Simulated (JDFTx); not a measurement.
## Run report: KTaO$_{3}$, band-structure run

The run: band-structure run of KTaO$_{3}$ (5 atoms in the cell). Method and program: Kohn-Sham DFT of a periodic cell, LDA, PseudoDojo-SR-LDA-0.4.1-standard, no spin polarisation (JDFTx 1.7.0 (patched build)).

The structure derives from an entry of the Crystallography Open Database.

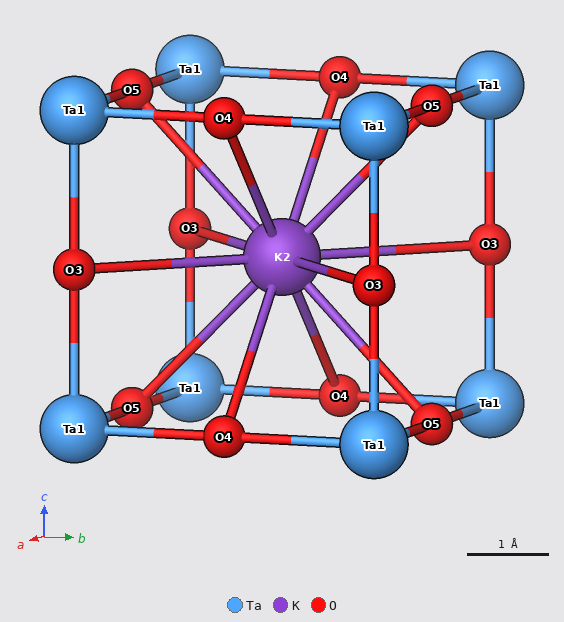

Figure 1. The structure (ball-and-stick view of the cell of the calculation, seen slightly off an axis; atoms are numbered from 1 in the order of the input). An atom can appear more than once, as a periodic image.

**Results in brief**

- outcome: converged
- space group (tolerance 0.01 Å): Pm-3m (221)
- electrons treated: 40
- gap on the band path: 2.09 eV
- hardware: 1 thread of Arm Neoverse V1, 24 GiB of memory available, shared host
- wall time: 2.4 min
- peak memory: 0.2 GiB

**Notes**

Notes on the run: WARNING: large normalization error in atomic orbital 2s (integral: 0.983987). Spin–orbit coupling is left out, which matters for Ta.

**Input**
```
lattice \
    3.9883000000     0.0000000000     0.0000000000 \
    0.0000000000     3.9883000000     0.0000000000 \
    0.0000000000     0.0000000000     3.9883000000
latt-scale 1.889726124626 1.889726124626 1.889726124626
coords-type Lattice
ion Ta     0.0000000000     0.0000000000     0.0000000000 1
ion K      0.5000000000     0.5000000000     0.5000000000 1
ion O      0.0000000000     0.0000000000     0.5000000000 1
ion O      0.0000000000     0.5000000000     0.0000000000 1
ion O      0.5000000000     0.0000000000     0.0000000000 1

ion-species pseudo/Ta.upf
ion-species pseudo/K.upf
ion-species pseudo/O.upf
elec-cutoff 42 336
elec-ex-corr lda-PW
elec-smearing Fermi 0.0018374661
elec-n-bands 27
electronic-minimize nIterations 30 energyDiffThreshold 1e-06
davidson-band-ratio 1.3
forces-output-coords Cartesian
include path.kpoints
symmetries none
fix-electron-density run.$VAR

dump-name bands.$VAR
dump End Ecomponents EigStats BandEigs Kpoints Forces
```

**File path.kpoints**
```
kpoint +0.0000000000 +0.0000000000 +0.0000000000 0.020000000000
kpoint +0.0000000000 +0.0833333333 +0.0000000000 0.020000000000
kpoint +0.0000000000 +0.1666666667 +0.0000000000 0.020000000000
kpoint +0.0000000000 +0.2500000000 +0.0000000000 0.020000000000
kpoint +0.0000000000 +0.3333333333 +0.0000000000 0.020000000000
kpoint +0.0000000000 +0.4166666667 +0.0000000000 0.020000000000
kpoint +0.0000000000 +0.5000000000 +0.0000000000 0.020000000000
kpoint +0.0833333333 +0.5000000000 +0.0000000000 0.020000000000
kpoint +0.1666666667 +0.5000000000 +0.0000000000 0.020000000000
kpoint +0.2500000000 +0.5000000000 +0.0000000000 0.020000000000
kpoint +0.3333333333 +0.5000000000 +0.0000000000 0.020000000000
kpoint +0.4166666667 +0.5000000000 +0.0000000000 0.020000000000
kpoint +0.5000000000 +0.5000000000 +0.0000000000 0.020000000000
kpoint +0.4444444444 +0.4444444444 +0.0000000000 0.020000000000
kpoint +0.3888888889 +0.3888888889 +0.0000000000 0.020000000000
kpoint +0.3333333333 +0.3333333333 +0.0000000000 0.020000000000
kpoint +0.2777777778 +0.2777777778 +0.0000000000 0.020000000000
kpoint +0.2222222222 +0.2222222222 +0.0000000000 0.020000000000
kpoint +0.1666666667 +0.1666666667 +0.0000000000 0.020000000000
kpoint +0.1111111111 +0.1111111111 +0.0000000000 0.020000000000
kpoint +0.0555555556 +0.0555555556 +0.0000000000 0.020000000000
kpoint +0.0000000000 +0.0000000000 +0.0000000000 0.020000000000
kpoint +0.0454545455 +0.0454545455 +0.0454545455 0.020000000000
kpoint +0.0909090909 +0.0909090909 +0.0909090909 0.020000000000
kpoint +0.1363636364 +0.1363636364 +0.1363636364 0.020000000000
kpoint +0.1818181818 +0.1818181818 +0.1818181818 0.020000000000
kpoint +0.2272727273 +0.2272727273 +0.2272727273 0.020000000000
kpoint +0.2727272727 +0.2727272727 +0.2727272727 0.020000000000
kpoint +0.3181818182 +0.3181818182 +0.3181818182 0.020000000000
kpoint +0.3636363636 +0.3636363636 +0.3636363636 0.020000000000
kpoint +0.4090909091 +0.4090909091 +0.4090909091 0.020000000000
kpoint +0.4545454545 +0.4545454545 +0.4545454545 0.020000000000
kpoint +0.5000000000 +0.5000000000 +0.5000000000 0.020000000000
kpoint +0.4500000000 +0.5000000000 +0.4500000000 0.020000000000
kpoint +0.4000000000 +0.5000000000 +0.4000000000 0.020000000000
kpoint +0.3500000000 +0.5000000000 +0.3500000000 0.020000000000
kpoint +0.3000000000 +0.5000000000 +0.3000000000 0.020000000000
kpoint +0.2500000000 +0.5000000000 +0.2500000000 0.020000000000
kpoint +0.2000000000 +0.5000000000 +0.2000000000 0.020000000000
kpoint +0.1500000000 +0.5000000000 +0.1500000000 0.020000000000
kpoint +0.1000000000 +0.5000000000 +0.1000000000 0.020000000000
kpoint +0.0500000000 +0.5000000000 +0.0500000000 0.020000000000
kpoint +0.0000000000 +0.5000000000 +0.0000000000 0.020000000000
kpoint +0.5000000000 +0.5000000000 +0.0000000000 0.020000000000
kpoint +0.5000000000 +0.5000000000 +0.0833333333 0.020000000000
kpoint +0.5000000000 +0.5000000000 +0.1666666667 0.020000000000
kpoint +0.5000000000 +0.5000000000 +0.2500000000 0.020000000000
kpoint +0.5000000000 +0.5000000000 +0.3333333333 0.020000000000
kpoint +0.5000000000 +0.5000000000 +0.4166666667 0.020000000000
kpoint +0.5000000000 +0.5000000000 +0.5000000000 0.020000000000
```

Command:
```bash
jdftx -c 1 -i bands.in -o bands.out
```

**Log**
```
*************** JDFTx 1.7.0 (patched build) ***************

Input parsed successfully to the following command list (including defaults):
[... the input with its defaults ...]

---------- Initializing the Grid ----------
R =
[      7.53679            0            0  ]
[            0      7.53679            0  ]
[            0            0      7.53679  ]
unit cell volume = 428.115
G =
[   0.833668          0          0  ]
[          0   0.833668          0  ]
[          0          0   0.833668  ]
Minimum fftbox size, Smin = [  64  64  64  ]
Chosen fftbox size, S = [  64  64  64  ]

---------- Initializing tighter grid for wavefunction operations ----------
R =
[      7.53679            0            0  ]
[            0      7.53679            0  ]
[            0            0      7.53679  ]
unit cell volume = 428.115
G =
[   0.833668          0          0  ]
[          0   0.833668          0  ]
[          0          0   0.833668  ]
Minimum fftbox size, Smin = [  44  44  44  ]
Chosen fftbox size, S = [  48  48  48  ]

---------- Exchange Correlation functional ----------
Initalized Slater LDA exchange.
Initalized Perdew-Wang LDA correlation.

---------- Setting up pseudopotentials ----------
Width of ionic core gaussian charges (only for fluid interactions / plotting) set to 0

Reading pseudopotential file 'pseudo/Ta.upf':
  'Ta' pseudopotential, 'SLA  PW   NOGX NOGC' functional
  Generated using ONCVPSP code by D. R. Hamann
  13 valence electrons, 4 orbitals, 8 projectors, 1001 radial grid points, with lMax = 3
    5S    l: 0   occupation:  2.0   eigenvalue: -2.689826
    5P    l: 1   occupation:  6.0   eigenvalue: -1.453891
    5D    l: 2   occupation:  3.0   eigenvalue: -0.139008
    6S    l: 0   occupation:  2.0   eigenvalue: -0.206266
  Core radius for overlap checks: 2.22 bohrs.

Reading pseudopotential file 'pseudo/K.upf':
  'K' pseudopotential, 'SLA  PW   NOGX NOGC' functional
  Generated using ONCVPSP code by D. R. Hamann
  9 valence electrons, 3 orbitals, 6 projectors, 1001 radial grid points, with lMax = 2
    3S    l: 0   occupation:  2.0   eigenvalue: -1.292907
    3P    l: 1   occupation:  6.0   eigenvalue: -0.692317
    4S    l: 0   occupation:  1.0   eigenvalue: -0.089219
  WARNING: large normalization error in atomic orbital 2s (integral: 0.983987).
  Core radius for overlap checks: 1.56 bohrs.

Reading pseudopotential file 'pseudo/O.upf':
  'O' pseudopotential, 'SLA  PW   NOGX NOGC' functional
  Generated using ONCVPSP code by D. R. Hamann
  6 valence electrons, 2 orbitals, 5 projectors, 926 radial grid points, with lMax = 2
    2S    l: 0   occupation:  2.0   eigenvalue: -0.872925
    2P    l: 1   occupation:  4.0   eigenvalue: -0.338004
  Core radius for overlap checks: 1.39 bohrs.

Initialized 3 species with 5 total atoms.

Folded 50 k-points by 1x1x1 to 50 k-points.

---------- Setting up k-points, bands, fillings ----------
No reducable k-points.
Computing the number of bands and number of electrons
Calculating initial fillings.
nElectrons:  40.000000   nBands: 27   nStates: 50

----- Setting up reduced wavefunction bases (one per k-point) -----
average nbasis = 5562.940 , ideal nbasis = 5565.805

---------- Setting up ewald sum ----------
Optimum gaussian width for ewald sums = 2.299332 bohr.
Real space sum over 729 unit cells with max indices [  4  4  4  ]
Reciprocal space sum over 2197 terms with max indices [  6  6  6  ]

---------- Allocating electronic variables ----------
Reading n from file 'run.n' ... done
Initializing wave functions:  linear combination of atomic orbitals

----------- Band structure minimization -------------
Minimization will be done independently for each quantum number.

---- Minimization of quantum number:     0  [ +0.0000000 +0.0000000 +0.0000000 ]  0.040000000 ----
BandDavidson: Iter:   0  Eband: -0.024946075897330
BandDavidson: Iter:   1  Eband: -0.038546078542898  dEband: -1.360000e-02
BandDavidson: Iter:   2  Eband: -0.042570174318244  dEband: -4.024096e-03
BandDavidson: Iter:   3  Eband: -0.043976208142005  dEband: -1.406034e-03
[... 966 lines of inner loops ...]
BandDavidson: Iter:  15  Eband: -0.031962455168659  dEband: -1.962600e-06
BandDavidson: Iter:  16  Eband: -0.031963447811578  dEband: -9.926429e-07
BandDavidson: Converged (dEband<1.000000e-06)
	FillingsUpdate:  mu: +0.346600866  nElectrons: 40.000000

Dumping 'bands.eigStats' ...
	eMin: -2.171758 at state 21 ( [ +0.000000 +0.000000 +0.000000 ] spin 0 )
	HOMO: +0.307669 at state 32 ( [ +0.500000 +0.500000 +0.500000 ] spin 0 )
	mu  : +0.346601
	LUMO: +0.384407 at state 21 ( [ +0.000000 +0.000000 +0.000000 ] spin 0 )
	eMax: +0.736817 at state 43 ( [ +0.500000 +0.500000 +0.000000 ] spin 0 )
	HOMO-LUMO gap: +0.076738
	Optical gap  : +0.100358 at state 21 ( [ +0.000000 +0.000000 +0.000000 ] spin 0 )
Done!
```
